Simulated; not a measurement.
# Calculations on Ti

Part 1: Relaxation

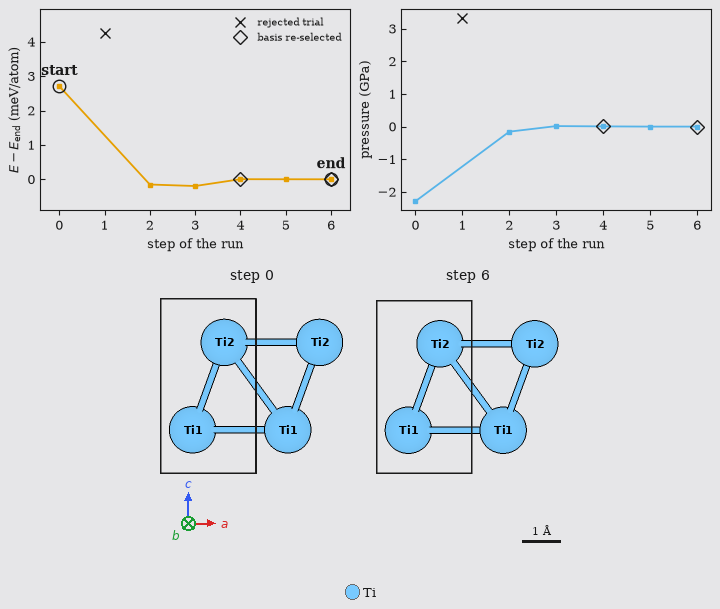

First and last geometry of a relaxation of crystalline Ti (set up in P6_3/mmc), with the history of the run. A ball-and-stick model of the cell of the calculation, repeated 2 × 1 × 1 with one cell outlined, seen along the b axis.

The calculation used an electronic-structure code, DFT r2SCAN, scalar-relativistic, plane waves, PAW. Set-up: plane-wave cutoff 500 eV; k-point mesh 18 × 18 × 10; occupations gaussian; smearing width 0.1 eV; no spin polarisation; cell and atoms relaxed; force threshold 0.005 eV/Å; at most 80 steps.

> Read the history and describe the run.

It converged. The atoms keep their places relative to the cell (all moves are under 0.005 Å). The volume changes by −2.0 %, with a = b 2.950 → 2.936 Å (−0.5 %), c 4.686 → 4.636 Å (−1.1 %). Near-neighbour distances that change, for instance: Ti1–Ti2 2.897 → 2.872 Å, Ti1–Ti1 2.950 → 2.936 Å. The space group stays P6_3/mmc (No. 194). Over 3 accepted moves (6 points after the start) the energy falls by 2.7 meV per atom. All forces vanish by symmetry, so only the cell relaxes. Pressure: −2.29 GPa at the start and 0.00 GPa at the end. The line search rejected the trial step at point 1 of the run, counted from 0. At 2 points the geometry stayed and the basis and grid were re-selected for the new cell (energy shift of 0.2 meV per atom at most each time).

```json
{"step": "0", "E − E(0), meV/atom": "0.00", "pressure, GPa": "-2.29", "volume, Å³/atom": "17.658", "note": ""}
{"step": "1", "E − E(0), meV/atom": "1.54", "pressure, GPa": "3.33", "volume, Å³/atom": "16.843", "note": "rejected"}
{"step": "2", "E − E(0), meV/atom": "-2.86", "pressure, GPa": "-0.16", "volume, Å³/atom": "17.328", "note": ""}
{"step": "3", "E − E(0), meV/atom": "-2.91", "pressure, GPa": "0.02", "volume, Å³/atom": "17.302", "note": ""}
{"step": "4", "E − E(0), meV/atom": "-2.71", "pressure, GPa": "0.01", "volume, Å³/atom": "17.302", "note": "same geometry, new basis"}
{"step": "5", "E − E(0), meV/atom": "-2.71", "pressure, GPa": "0.00", "volume, Å³/atom": "17.303", "note": ""}
{"step": "6", "E − E(0), meV/atom": "-2.71", "pressure, GPa": "0.00", "volume, Å³/atom": "17.303", "note": "same geometry, new basis"}
```

Part 2: Relaxation

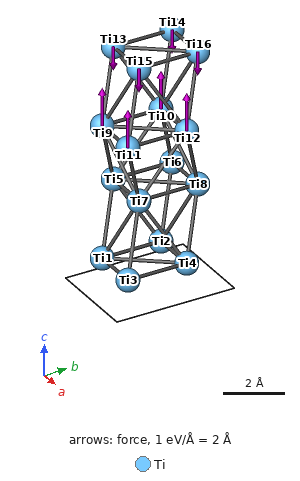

Starting geometry of a slab of composition Ti (cut from the P6_3/mmc phase) with the computed forces as purple arrows. The picture is a ball-and-stick view of the cell of the calculation, outlined in the plane, without the vacuum, seen from a free direction.

Case: clean slab, lower planes held. The slab is the (0 0 1) face of Ti. 8 atoms are held fixed.

Computed with an electronic-structure code, DFT PBE+D3(BJ), scalar-relativistic, plane waves, PAW.

Input file:
```yaml
crystal:
  lattice:
    - [5.7729299511, 0.0, 0.0]
    - [-2.8864649755, 4.9995039919, 0.0]
    - [0.0, 0.0, 22.8611234731]
  atoms:
    - { symbol: Ti, position: [0.3333333333, 0.1666666667, 0.3499390574] }
    - { symbol: Ti, position: [0.3333333333, 0.6666666667, 0.3499390574] }
    - { symbol: Ti, position: [0.8333333333, 0.1666666667, 0.3499390574] }
    - { symbol: Ti, position: [0.8333333333, 0.6666666667, 0.3499390574] }
    - { symbol: Ti, position: [0.1666666667, 0.3333333333, 0.4499796858] }
    - { symbol: Ti, position: [0.1666666667, 0.8333333333, 0.4499796858] }
    - { symbol: Ti, position: [0.6666666667, 0.3333333333, 0.4499796858] }
    - { symbol: Ti, position: [0.6666666667, 0.8333333333, 0.4499796858] }
    - { symbol: Ti, position: [0.3333333333, 0.1666666667, 0.5500203142] }
    - { symbol: Ti, position: [0.3333333333, 0.6666666667, 0.5500203142] }
    - { symbol: Ti, position: [0.8333333333, 0.1666666667, 0.5500203142] }
    - { symbol: Ti, position: [0.8333333333, 0.6666666667, 0.5500203142] }
    - { symbol: Ti, position: [0.1666666667, 0.3333333333, 0.6500609426] }
    - { symbol: Ti, position: [0.1666666667, 0.8333333333, 0.6500609426] }
    - { symbol: Ti, position: [0.6666666667, 0.3333333333, 0.6500609426] }
    - { symbol: Ti, position: [0.6666666667, 0.8333333333, 0.6500609426] }
basis:
  ecutwfc: 420
kpoints:
  mp_grid: { grid: [4, 4, 1] }
hamiltonian:
  xc: pbe
  dispersion: d3bj
scf:
  occupations: { method: gaussian, width: 0.1 }
output:
  forces: true
  eigenvalues: true
  write_density: true
  write_potential: true
  elf: true
  volumetric_format: npy
relax:
  adjacent_minimum: "off"
  f_tol: 0.03
  max_steps: 70
  constraints: [{ sites: [0, 1, 2, 3, 4, 5, 6, 7] }]
efield:
  axis: 3
  dipole_correction: true
  ramp_width: 0.04
```

Run as
```bash
dft run input.yaml --threads 8 --pin off --max-ram 20480MiB --backend cpu --events-out ev --progress --plain --runs-dir out
```

What follows when this structure is relaxed?

Answer. It isn't relaxed: the largest force vector, on Ti atoms, is 0.66 eV/Å. The atoms end up moving mostly along the starting forces (cosine between the two patterns 0.97). After 3 geometry steps the energy has fallen by 0.142 eV per cell of the calculation. Largest force component left free by the constraints: 0.66 eV/Å at the start, 0.0043 eV/Å at the end. The largest moves, 0.085 Å, are those of Ti9, Ti10, Ti11 and Ti12. Ti9 goes along the normal (+c). The cell doesn't change. Near-neighbour distances that change, for instance: Ti10–Ti13 2.830 → 2.740 Å, Ti5–Ti10 2.830 → 2.899 Å. The run took 31 s on 8 threads of Intel(R) Xeon(R) Processor @ 2.50GHz (Skylake/Cascade Lake) (shared host), peak memory 1.5 GiB.

Part 3: Series

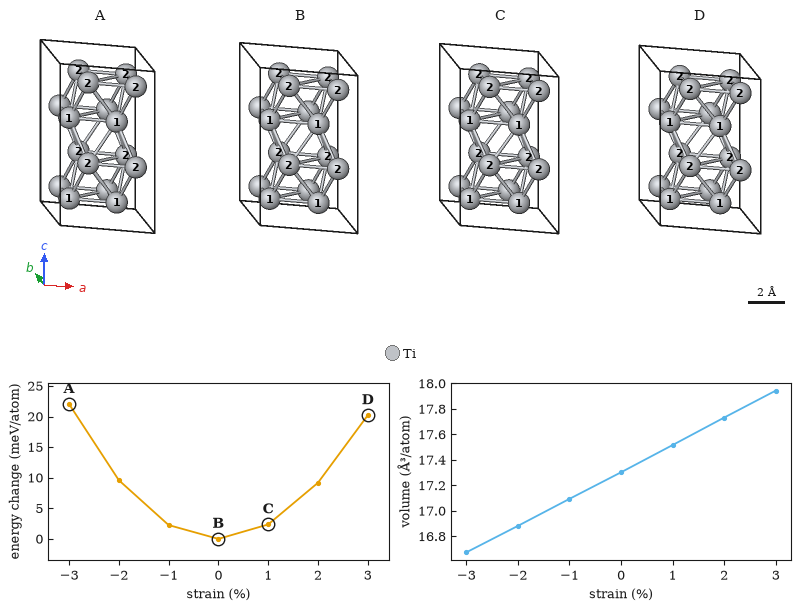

Members of a series of calculations on crystalline Ti (set up in P6_3/mmc), marked on the first curve. Style: ball-and-stick. Shown: the cell of the calculation, repeated to show the pattern, slightly off an axis.

Method: DFT r2SCAN, scalar-relativistic, plane waves, PAW. (plane-wave cutoff 500 eV; k-point mesh 24 × 24 × 12; occupations gaussian; smearing width 0.1 eV; no spin polarisation)

Which kind of strain is it, and how does the structure respond?

Biaxial strain in the a–b plane, c and atoms relaxed. A (strain −3.0 %): energy change 22.0 meV/atom, volume 16.67 Å³ per atom. B (strain 0.0 %): energy change 0.0 meV/atom, volume 17.30 Å³ per atom. C (strain 1.0 %): energy change 2.4 meV/atom, volume 17.52 Å³ per atom. D (strain 3.0 %): energy change 20.2 meV/atom, volume 17.94 Å³ per atom. The rest compares A with D. The drawn cell changes as follows: a = b 5.695 → 6.048 Å (+6.2 %), c 9.497 → 9.064 Å (−4.6 %); the volume changes by +7.6 %. Among the bonded contacts that change: Ti–Ti 2.848 → 3.024 Å, Ti–Ti 2.888 → 2.861 Å.
